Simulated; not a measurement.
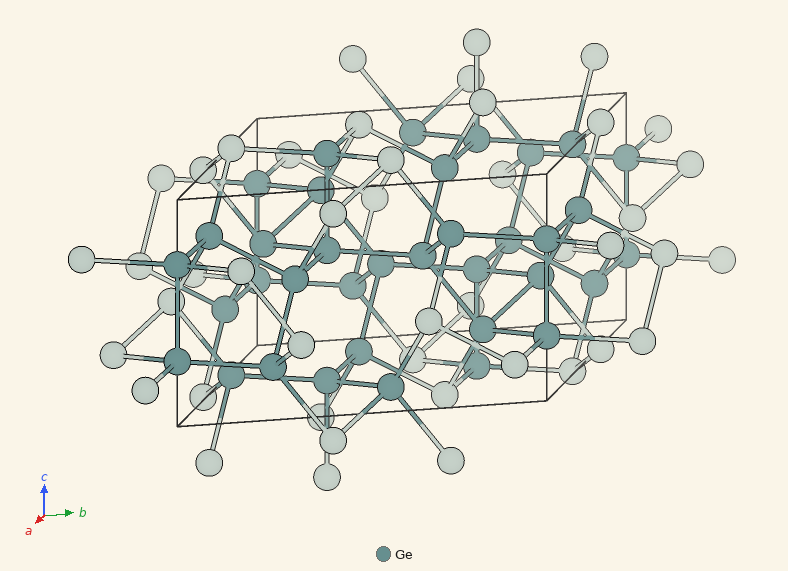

The image is a ball-and-stick drawing of a crystal, viewed slightly off an axis. Atoms at the boundary of the conventional unit cell (the box) are drawn once for each face, edge or corner they touch. Neighbours across the faces are drawn wherever a bond reaches them, in fainter colours.

Ge, space group R-3 (No. 148), a = 9.89 Å, b = 9.89 Å, c = 5.91 Å, α = 90.00°, β = 90.00°, γ = 120.00°.

Electronic-structure method: unnamed code, DFT r2SCAN, scalar-relativistic, plane waves, PAW. Parameters: 500 eV cutoff, k-points about 0.22 Å⁻¹ apart, Gaussian smearing of 0.15 eV, no spin polarisation.

### What is the electronic character?

No gap: in this calculation bands cross the Fermi level.

### What pressure does the calculation give for this cell?

The computed pressure is 0.0 GPa, close to zero.

Its origin is a structure listed in the Materials Project. Earlier steps of the study, as a rule a relaxation of our own, may have changed the cell and positions, so they can lie some per cent off the listed ones. The program was used for an electronic-structure calculation on it.

The r2SCAN single point behind this (8 atoms in its input) took 23 s (wall time) on 2 threads of Intel Xeon Platinum 8175M (Skylake/Cascade Lake), with a peak memory of 1.1 GiB. The host was shared with other jobs. The program was a development build.
